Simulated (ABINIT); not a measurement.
**Optical-spectrum calculation of PbO (part 2 of 2)**

The same run, continued: PbO (4 atoms in the cell); Kohn-Sham DFT of a periodic cell, PBE, PseudoDojo NC SR PBE v0.4.1 standard, no spin polarisation (ABINIT 10.8.3); cutoff 952.4 eV, 8×8×8 k-mesh, fixed occupations. The structure derives from an entry of the Crystallography Open Database.

Geometry of the input (Å; fractional positions):
```
3.9900  0.0000  0.0000
0.0000  3.9900  0.0000
0.0000  0.0000  5.0100
Pb 0.5000  0.0000  0.7600
Pb 0.0000  0.5000  0.2400
O  0.5000  0.5000  0.0000
O  0.0000  0.0000  0.0000
```

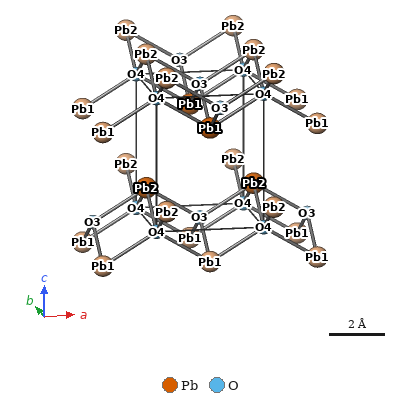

Figure 1. The input geometry (ball-and-stick view of the cell of the calculation, seen slightly off an axis; neighbours outside the cell are drawn fainter; atoms are numbered from 1 in the order of the input).

**Log, continued**
```
--- !ResultsGS
iteration_state: {dtset: 1, }
comment   : Summary of ground state results
lattice_vectors:
- [  7.5400072,   0.0000000,   0.0000000, ]
- [  0.0000000,   7.5400072,   0.0000000, ]
- [  0.0000000,   0.0000000,   9.4675279, ]
lattice_lengths: [   7.54001,    7.54001,    9.46753, ]
lattice_angles: [ 90.000,  90.000,  90.000, ] # degrees, (23, 13, 12)
lattice_volume:   5.3824514E+02
convergence: {deltae:  2.956E-12, res2:  2.500E-13, residm:  8.339E-13, diffor: null, }
etotal    :  -1.73834582E+02
entropy   :   0.00000000E+00
fermie    :   1.34799333E-01
cartesian_stress_tensor: # hartree/bohr^3
- [ -1.12499472E-04,   0.00000000E+00,   0.00000000E+00, ]
- [  0.00000000E+00,  -1.12499472E-04,   0.00000000E+00, ]
- [  0.00000000E+00,   0.00000000E+00,  -6.33815281E-05, ]
pressure_GPa:   2.8281E+00
xred      :
- [  5.0000E-01,   0.0000E+00,   7.6000E-01, Pb]
- [  0.0000E+00,   5.0000E-01,   2.4000E-01, Pb]
- [  5.0000E-01,   5.0000E-01,   0.0000E+00,  O]
- [  0.0000E+00,   0.0000E+00,   0.0000E+00,  O]
cartesian_forces: # hartree/bohr
- [ -0.00000000E+00,  -0.00000000E+00,  -1.25492367E-03, ]
- [ -0.00000000E+00,  -0.00000000E+00,   1.25492367E-03, ]
- [ -0.00000000E+00,  -0.00000000E+00,   4.99936782E-31, ]
- [ -0.00000000E+00,  -0.00000000E+00,  -1.66645594E-31, ]
force_length_stats: {min:   1.66645594E-31, max:   1.25492367E-03, mean:   6.27461837E-04, }
...

 Integrated electronic density in atomic spheres:
 ------------------------------------------------
 Atom  Sphere_radius  Integrated_density
    1        2.00000         10.04663031
    2        2.00000         10.04663031
    3        2.00000          6.12298605
    4        2.00000          6.11084175
================================================================================

 ----iterations are completed or convergence reached----

 Mean square residual over all n,k,spin=   16.100E-16; max=  83.391E-14
 reduced coordinates (array xred) for    4 atoms
       0.500000000000      0.000000000000      0.760000000000
       0.000000000000      0.500000000000      0.240000000000
       0.500000000000      0.500000000000      0.000000000000
       0.000000000000      0.000000000000      0.000000000000
 rms dE/dt=  4.8504E-03; max dE/dt=  1.1881E-02; dE/dt below (all hartree)
    1       0.000000000000      0.000000000000      0.011881024888
    2       0.000000000000      0.000000000000     -0.011881024888
    3       0.000000000000      0.000000000000     -0.000000000000
    4       0.000000000000      0.000000000000      0.000000000000

 cartesian coordinates (angstrom) at end:
    1      1.99500000000000     0.00000000000000     3.80760000000000
    2      0.00000000000000     1.99500000000000     1.20240000000000
    3      1.99500000000000     1.99500000000000     0.00000000000000
    4      0.00000000000000     0.00000000000000     0.00000000000000

 cartesian forces (hartree/bohr) at end:
    1     -0.00000000000000    -0.00000000000000    -0.00125492367442
    2     -0.00000000000000    -0.00000000000000     0.00125492367442
    3     -0.00000000000000    -0.00000000000000     0.00000000000000
    4     -0.00000000000000    -0.00000000000000    -0.00000000000000
 frms,max,avg= 5.1232044E-04 1.2549237E-03   0.000E+00  0.000E+00  0.000E+00 h/b

 cartesian forces (eV/Angstrom) at end:
    1     -0.00000000000000    -0.00000000000000    -0.06453076990734
    2     -0.00000000000000    -0.00000000000000     0.06453076990734
    3     -0.00000000000000    -0.00000000000000     0.00000000000000
    4     -0.00000000000000    -0.00000000000000    -0.00000000000000
 frms,max,avg= 2.6344576E-02 6.4530770E-02   0.000E+00  0.000E+00  0.000E+00 e/A
 length scales=  1.889726125908  1.889726125908  1.889726125908 bohr
              =  1.000000000000  1.000000000000  1.000000000000 angstroms
 Fermi (or HOMO) energy (hartree) =   0.13480   Average Vxc (hartree)=  -0.37048
 Eigenvalues (hartree) for nkpt=  40  k points:
 kpt#   1, nband= 20, wtk=  0.01563, kpt=  0.0625  0.0625  0.0625 (reduced coord)
  -0.53336   -0.51589   -0.45317   -0.45290   -0.45099   -0.44991   -0.44753   -0.44586
  -0.44513   -0.44432   -0.44399   -0.39556   -0.13488   -0.10430   -0.01714   -0.01339
   0.06965    0.07114    0.08175    0.13480
 prteigrs : prtvol=0 or 1, do not print more k-points.

--- !EnergyTerms
iteration_state     : {dtset: 1, }
comment             : Components of total free energy in Hartree
kinetic             :  9.14286716623312E+01
hartree             :  4.06494416514347E+01
xc                  : -4.83822703679791E+01
Ewald energy        : -1.13569001533057E+02
psp_core            :  7.53745078202053E+00
local_psp           : -1.17432801304099E+02
non_local_psp       : -3.40660731318136E+01
total_energy        : -1.73834582241163E+02
total_energy_eV     : -4.73027996027302E+03
band_energy         : -1.08768313118946E+01
...

 Cartesian components of stress tensor (hartree/bohr^3)
  sigma(1 1)= -1.12499472E-04  sigma(3 2)=  0.00000000E+00
  sigma(2 2)= -1.12499472E-04  sigma(3 1)=  0.00000000E+00
  sigma(3 3)= -6.33815281E-05  sigma(2 1)=  0.00000000E+00

-Cartesian components of stress tensor (GPa)         [Pressure=  2.8281E+00 GPa]
- sigma(1 1)= -3.30984873E+00  sigma(3 2)=  0.00000000E+00
- sigma(2 2)= -3.30984873E+00  sigma(3 1)=  0.00000000E+00
- sigma(3 3)= -1.86474894E+00  sigma(2 1)=  0.00000000E+00

================================================================================
== DATASET  2 ==================================================================

--- !DatasetInfo
iteration_state: {dtset: 2, }
dimensions: {natom: 4, nkpt: 40, mband: 32, nsppol: 1, nspinor: 1, nspden: 1, mpw: 5343, }
cutoff_energies: {ecut:  35.0, pawecutdg:  -1.0, }
electrons: {nelect:   4.00000000E+01, charge:   0.00000000E+00, occopt:   1.00000000E+00, tsmear:   1.00000000E-02, }
meta: {optdriver: 0, ionmov: 0, optcell: 0, iscf: -2, paral_kgb: 0, }
...

 mkfilename : getden/=0, take file _DEN from output of DATASET   1.

 Exchange-correlation functional for the present dataset will be:
  GGA: Perdew-Burke-Ernzerhof functional - ixc=11
  J.P.Perdew, K.Burke, M.Ernzerhof, PRL 77, 3865 (1996)

 Real(R)+Recip(G) space primitive vectors, cartesian coordinates (Bohr,Bohr^-1):
 R(1)=  7.5400072  0.0000000  0.0000000  G(1)=  0.1326259  0.0000000  0.0000000
 R(2)=  0.0000000  7.5400072  0.0000000  G(2)=  0.0000000  0.1326259  0.0000000
 R(3)=  0.0000000  0.0000000  9.4675279  G(3)=  0.0000000  0.0000000  0.1056242
 Unit cell volume ucvol=  5.3824514E+02 bohr^3
 Angles (23,13,12)=  9.00000000E+01  9.00000000E+01  9.00000000E+01 degrees

 getcut: wavevector=  0.0000  0.0000  0.0000  ngfft=  45  45  54
         ecut(hartree)=     35.000   => boxcut(ratio)=   2.14170
--------------------------------------------------------------------------------

================================================================================
 Non-SCF case, kpt    1 (  0.06250  0.06250  0.06250), residuals and eigenvalues=
  3.05E-13  3.37E-13  2.72E-13  9.29E-13  1.54E-13  8.33E-13  7.17E-13  1.69E-13
  4.24E-13  6.41E-13  8.23E-13  8.86E-13  3.90E-13  1.89E-13  4.06E-13  1.93E-13
  7.83E-13  2.80E-13  3.83E-13  4.85E-13  9.42E-13  6.40E-13  3.63E-13  3.15E-13
  2.54E-13  3.70E-13  4.01E-13  5.72E-13  1.68E-12  7.38E-08  3.14E-06  4.19E-05
 -5.3336E-01 -5.1589E-01 -4.5317E-01 -4.5290E-01 -4.5099E-01 -4.4991E-01
 -4.4753E-01 -4.4586E-01 -4.4513E-01 -4.4432E-01 -4.4399E-01 -3.9556E-01
 -1.3488E-01 -1.0430E-01 -1.7143E-02 -1.3385E-02  6.9648E-02  7.1144E-02
  8.1745E-02  1.3480E-01  2.3054E-01  3.1728E-01  3.2213E-01  3.5464E-01
  3.7419E-01  3.8494E-01  4.1854E-01  4.5022E-01  5.3344E-01  6.2453E-01
  6.7359E-01  6.9060E-01
 prteigrs : prtvol=0 or 1, do not print more k-points.

--- !ResultsGS
iteration_state: {dtset: 2, }
comment   : Summary of ground state results
lattice_vectors:
- [  7.5400072,   0.0000000,   0.0000000, ]
- [  0.0000000,   7.5400072,   0.0000000, ]
- [  0.0000000,   0.0000000,   9.4675279, ]
lattice_lengths: [   7.54001,    7.54001,    9.46753, ]
lattice_angles: [ 90.000,  90.000,  90.000, ] # degrees, (23, 13, 12)
lattice_volume:   5.3824514E+02
convergence: {deltae:  0.000E+00, res2:  0.000E+00, residm:  9.991E-13, diffor:  0.000E+00, }
etotal    :  -1.73834582E+02
entropy   :   0.00000000E+00
fermie    :   1.34799333E-01
cartesian_stress_tensor: null
pressure_GPa: null
xred      :
- [  5.0000E-01,   0.0000E+00,   7.6000E-01, Pb]
- [  0.0000E+00,   5.0000E-01,   2.4000E-01, Pb]
- [  5.0000E-01,   5.0000E-01,   0.0000E+00,  O]
- [  0.0000E+00,   0.0000E+00,   0.0000E+00,  O]
cartesian_forces: null
force_length_stats: {min: null, max: null, mean: null, }
...

 Integrated electronic density in atomic spheres:
 ------------------------------------------------
 Atom  Sphere_radius  Integrated_density
    1        2.00000         10.04663031
    2        2.00000         10.04663031
    3        2.00000          6.12298605
    4        2.00000          6.11084175
================================================================================

 ----iterations are completed or convergence reached----

 Mean square residual over all n,k,spin=   49.508E-14; max=  99.905E-14
 reduced coordinates (array xred) for    4 atoms
       0.500000000000      0.000000000000      0.760000000000
       0.000000000000      0.500000000000      0.240000000000
       0.500000000000      0.500000000000      0.000000000000
       0.000000000000      0.000000000000      0.000000000000

 cartesian coordinates (angstrom) at end:
    1      1.99500000000000     0.00000000000000     3.80760000000000
    2      0.00000000000000     1.99500000000000     1.20240000000000
    3      1.99500000000000     1.99500000000000     0.00000000000000
    4      0.00000000000000     0.00000000000000     0.00000000000000
 length scales=  1.889726125908  1.889726125908  1.889726125908 bohr
              =  1.000000000000  1.000000000000  1.000000000000 angstroms
 Eigenvalues (hartree) for nkpt=  40  k points:
 kpt#   1, nband= 32, wtk=  0.01563, kpt=  0.0625  0.0625  0.0625 (reduced coord)
  -0.53336   -0.51589   -0.45317   -0.45290   -0.45099   -0.44991   -0.44753   -0.44586
  -0.44513   -0.44432   -0.44399   -0.39556   -0.13488   -0.10430   -0.01714   -0.01339
   0.06965    0.07114    0.08175    0.13480    0.23054    0.31728    0.32213    0.35464
   0.37419    0.38494    0.41854    0.45022    0.53344    0.62453    0.67359    0.69060
 prteigrs : prtvol=0 or 1, do not print more k-points.

================================================================================
== DATASET  3 ==================================================================

--- !DatasetInfo
iteration_state: {dtset: 3, }
dimensions: {natom: 4, nkpt: 40, mband: 28, nsppol: 1, nspinor: 1, nspden: 1, mpw: 5343, }
cutoff_energies: {ecut:  35.0, pawecutdg:  -1.0, }
electrons: {nelect:   4.00000000E+01, charge:   0.00000000E+00, occopt:   1.00000000E+00, tsmear:   1.00000000E-02, }
meta: {optdriver: 8, wfk_task: 7, }
...

 mkfilename : getwfk/=0, take file _WFK from output of DATASET   2.

 Exchange-correlation functional for the present dataset will be:
  GGA: Perdew-Burke-Ernzerhof functional - ixc=11
  J.P.Perdew, K.Burke, M.Ernzerhof, PRL 77, 3865 (1996)

--------------------------------------------------------------------------------

 Computation of velocity matrix elements (DDK)

 Parameters extracted from the Abinit header:
    ecut:     35.0
    nkpt:    512
    mband:   32
    nsppol:  1
    nspinor: 1
    useylm:  0
    inclvkb: 2
    bmin: 1, bmax: 32
    Computing diagonal and off-diagonal matrix elements
    Between band index bmin: 1, bmax: 32

== END DATASET(S) ==============================================================
================================================================================

 -outvars: echo values of variables after computation  --------
            acell      1.8897261259E+00  1.8897261259E+00  1.8897261259E+00 Bohr
           etotal1    -1.7383458224E+02
           etotal3     0.0000000000E+00
            fcart1    -0.0000000000E+00 -0.0000000000E+00 -1.2549236744E-03
                      -0.0000000000E+00 -0.0000000000E+00  1.2549236744E-03
                      -0.0000000000E+00 -0.0000000000E+00  4.9993678243E-31
                      -0.0000000000E+00 -0.0000000000E+00 -1.6664559414E-31
            fcart3     0.0000000000E+00  0.0000000000E+00  0.0000000000E+00
                       0.0000000000E+00  0.0000000000E+00  0.0000000000E+00
                       0.0000000000E+00  0.0000000000E+00  0.0000000000E+00
                       0.0000000000E+00  0.0000000000E+00  0.0000000000E+00
            rprim      3.9900000000E+00  0.0000000000E+00  0.0000000000E+00
                       0.0000000000E+00  3.9900000000E+00  0.0000000000E+00
                       0.0000000000E+00  0.0000000000E+00  5.0100000000E+00
           strten1    -1.1249947185E-04 -1.1249947185E-04 -6.3381528063E-05
                       0.0000000000E+00  0.0000000000E+00  0.0000000000E+00
           strten3     0.0000000000E+00  0.0000000000E+00  0.0000000000E+00
                       0.0000000000E+00  0.0000000000E+00  0.0000000000E+00
           xangst      1.9950000000E+00  0.0000000000E+00  3.8076000000E+00
                       0.0000000000E+00  1.9950000000E+00  1.2024000000E+00
                       1.9950000000E+00  1.9950000000E+00  0.0000000000E+00
                       0.0000000000E+00  0.0000000000E+00  0.0000000000E+00
             xred      5.0000000000E-01  0.0000000000E+00  7.6000000000E-01
                       0.0000000000E+00  5.0000000000E-01  2.4000000000E-01
                       5.0000000000E-01  5.0000000000E-01  0.0000000000E+00
                       0.0000000000E+00  0.0000000000E+00  0.0000000000E+00
 Calculation completed.
```

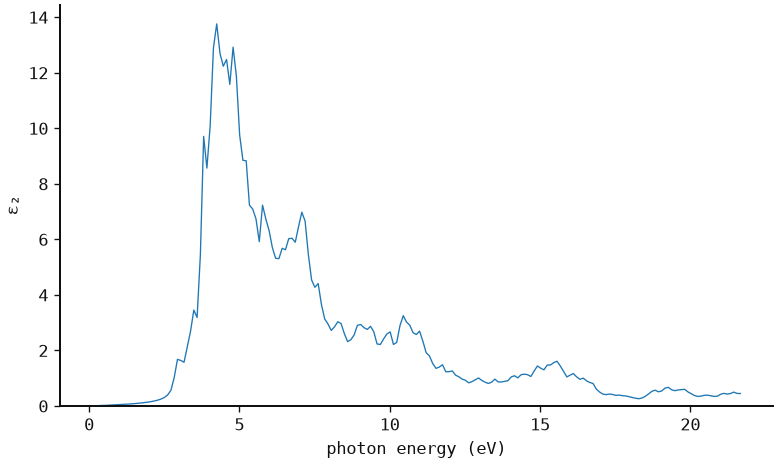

Figure 2. Imaginary part of the dielectric function (first component that the program prints). The highest peak, 13.8, lies at 4.25 eV.
